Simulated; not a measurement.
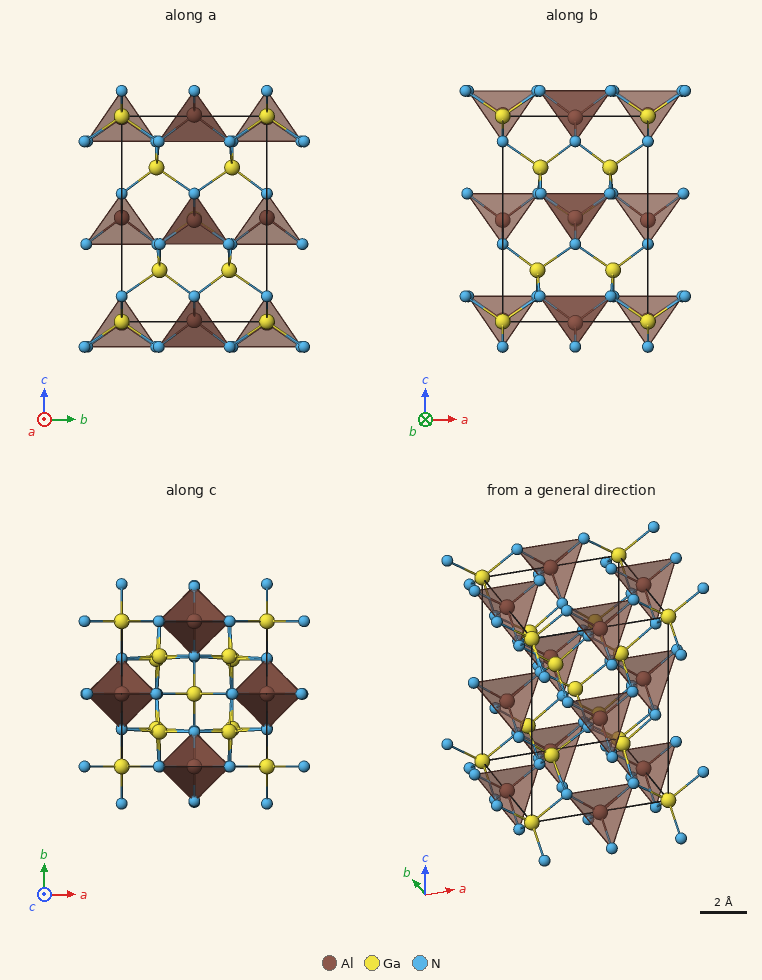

The figure gives a polyhedral picture of the atoms, viewed along the a axis, along the b axis, along the c axis and from a general direction. Lines trace the edges of the conventional unit cell. A few atoms beyond the faces are included.

A stick is drawn for Al–N up to 2.39 Å, Ga–N up to 2.45 Å (cut-off distances).

The composition is Al₂Ga₅N₈.

Q: What lies around Al?

A: Four N in a tetrahedral arrangement at about 1.8 to 1.9 Å.

Q: Which atoms are bonded to Ga?

A: Four N in a tetrahedral arrangement at about 1.9 to 2.0 Å.

Q: What kind of network do the bonds form?

A: The bonds build a three-dimensional framework.

Q: What shapes are drawn, and how do they link up?

A: The polyhedra are AlN4 tetrahedra; they share no atoms with one another.

The structure comes from a structure listed in the Materials Project. Later steps of the study changed the cell or its atoms. It was run through an electronic-structure code as a DFT input.

The PBE path search behind this (15 atoms in its input) took 23 min (wall time) on 4 threads of Arm Neoverse N1, with a peak memory of 2.4 GiB. The host was shared, and the program was a development build.
